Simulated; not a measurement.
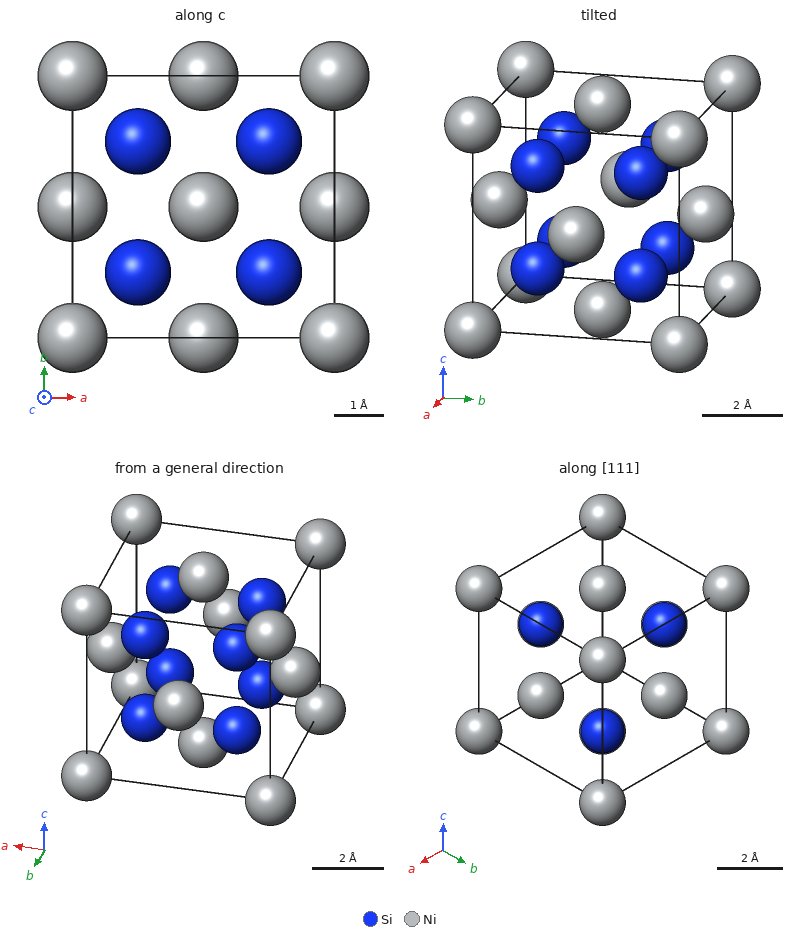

Shown here is a spheres-only view of the crystal, taken along the c axis, slightly off an axis, from a general direction and along [111]. The lines enclose the conventional unit cell; boundary atoms appear with their images.

Determine the stoichiometry.

Si$_{2}$Ni. The cell holds 8 Si, 4 Ni, counting shared atoms by their share.

Identify the Bravais lattice.

Face-centred cubic.

State the space group and its number.

Fm-3m (No. 225), with Si on 8c and Ni on 4a.

Which prototype does it follow?

Fluorite (CaF₂ type).

It goes back to a structure listed in the Materials Project. Earlier steps of the study may have refined or changed the cell and positions. It went into a calculation with the program.

At this level of theory the run's own cell isn't at rest (compressed, at 7 GPa), so its distances can differ from those at equilibrium, the more so the softer the solid.

Time and hardware: the PBE single point behind this (3 atoms in its input) needed 2.9 s of wall time on one thread (processor not recorded). Launch command: `dft run input.yaml --threads 1 --pin off --max-ram 1331MiB --backend cpu --events-out ev --progress --plain --runs-dir out`. The program was a development build.
